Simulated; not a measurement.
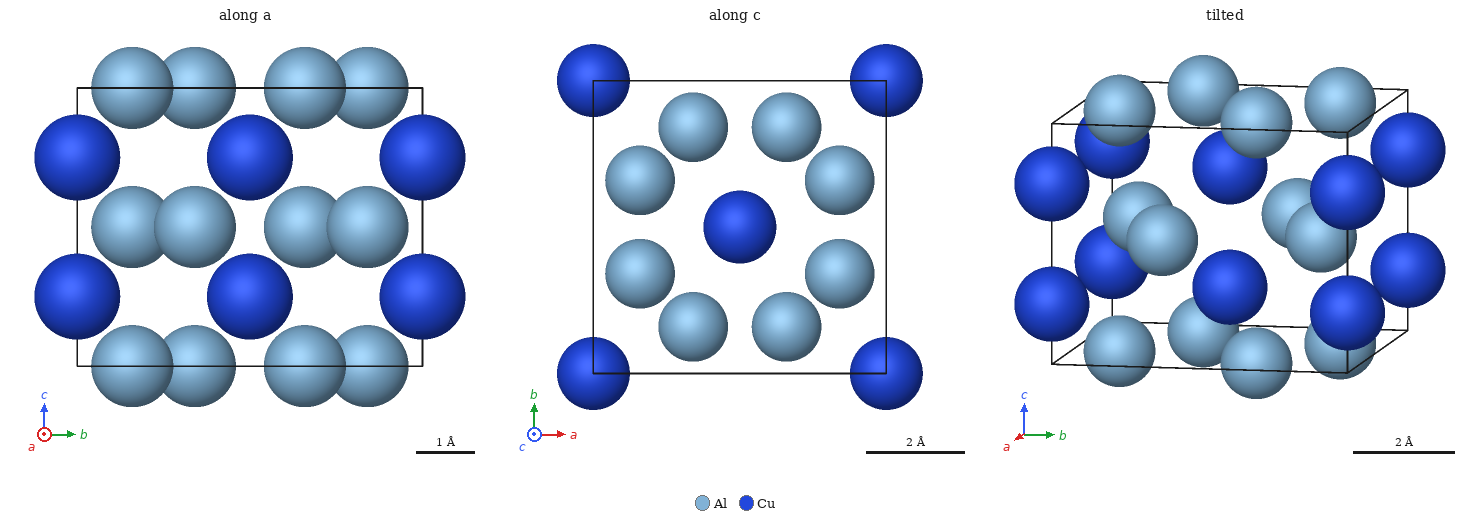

Drawn in the spheres-only manner and seen along the a axis, along the c axis and slightly off an axis. One conventional unit cell is framed, with atoms on its boundary repeated.

> Read off the composition.

Al₂Cu. The cell holds 8 Al, 4 Cu, counting shared atoms by their share.

> State the lattice type.

Body-centred tetragonal.

> State the space group and its number.

I4/mcm (No. 140), with Al on 8h and Cu on 4a.

Provenance: a structure listed in the Materials Project. Earlier steps of the study, as a rule a relaxation of our own, may have changed the cell and positions, so they can lie some per cent off the listed ones. It was run through an electronic-structure code as a DFT input.

Timing: a run of the PBEsol single point behind this took 14 s of wall time on one thread of Intel Xeon 6975P-C (Granite Rapids). Shared host; development build.
